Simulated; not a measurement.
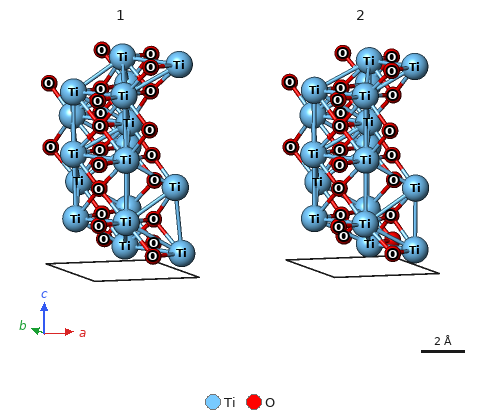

Two geometries of a slab of composition TiO (cut from the C2/m phase), drawn at one scale. One is the start of a relaxation, the other its converged end. A ball-and-stick model of the cell of the calculation, outlined in the plane, without the vacuum (origin shifted), seen slightly off an axis.

Computed with DFT PBE, scalar-relativistic, plane waves, PAW. (plane-wave cutoff 420 eV; k-point mesh 7 × 5 × 1; occupations gaussian; smearing width 0.1 eV; no spin polarisation; dipole correction; atoms relaxed in a fixed cell; force threshold 0.02 eV/Å; at most 60 steps)

**Which one is relaxed?**

Structure 2 is the relaxed one. Case: (1 1 1) slab, atoms relaxed. The slab is the (1 1 1) face of TiO. The largest moves, 0.37 Å, are those of Ti atoms. By element the largest moves are Ti 0.37 Å, O 0.22 Å. The cell stays as it was. Among the contacts that change: Ti–Ti 3.125 → 2.756 Å, Ti–Ti 3.125 → 2.776 Å, Ti–Ti 3.027 → 2.749 Å, Ti–Ti 3.125 → 2.895 Å. Among the angles between lasting bonds that change: Ti–O–Ti 95.9° → 83.2°, Ti–O–Ti 168.7° → 178.9°, Ti–O–Ti 95.0° → 86.7°. Over 4 accepted moves (6 points after the start) the energy falls by 2.294 eV per cell of the calculation. Largest force component: 2.1 eV/Å at the start, 0.018 eV/Å at the end. The line search rejected the trial steps at points 3, 5 of the run, counted from 0.

Cost: the PBE relaxation behind this (34 atoms in its input) took 20 min on 4 threads of Arm Neoverse V2, with a peak memory of 4.4 GiB. The command was `dft run input.yaml --threads 4 --pin off --max-ram 10240MiB --backend cpu --events-out ev --progress --plain --runs-dir out`. The host was shared with other jobs. The program was a development build.
